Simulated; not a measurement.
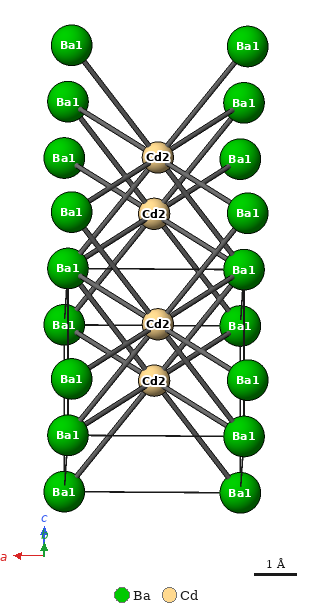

Reference structure: a crystal of BaCd (set up in Pm-3m). The picture is a ball-and-stick view of the cell of the calculation, repeated 1 × 2 × 2 with one cell outlined, seen from a free direction.

Level of theory: DFT PBE, scalar-relativistic, plane waves, PAW. (plane-wave cutoff 420 eV; k-point mesh 10 × 10 × 10; occupations gaussian; smearing width 0.1 eV; no spin polarisation)

Now this is done to it. All lengths are scaled by −2.0 % (volume −6.0 %), the atoms keeping their fractional coordinates. No relaxation follows.

Question: Predict the response.

Answer: Among the bonded contacts that change: Ba–Cd 3.693 → 3.618 Å. The space group stays Pm-3m (No. 221). It costs 9.6 meV per atom. Pressure: 0.0 GPa before, 1.4 GPa after. All forces vanish by symmetry. Both are metals.

The changed structure in the same view:

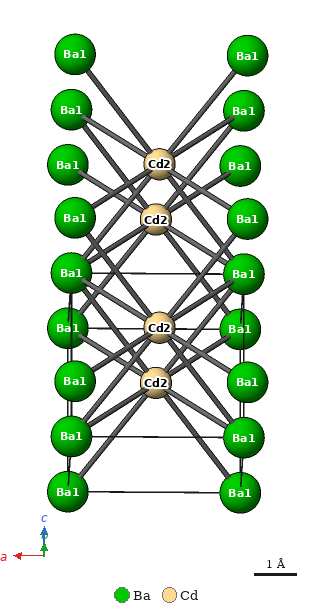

Wall time of the runs with 2 atoms in the input: PBE single point, 4.5 s on one thread (processor not recorded); PBE cell relaxation, 11 s on 2 threads of Arm Neoverse V1. Each time covers all that its run computed. Some hosts were shared, so the times are rough. The program was a development build.
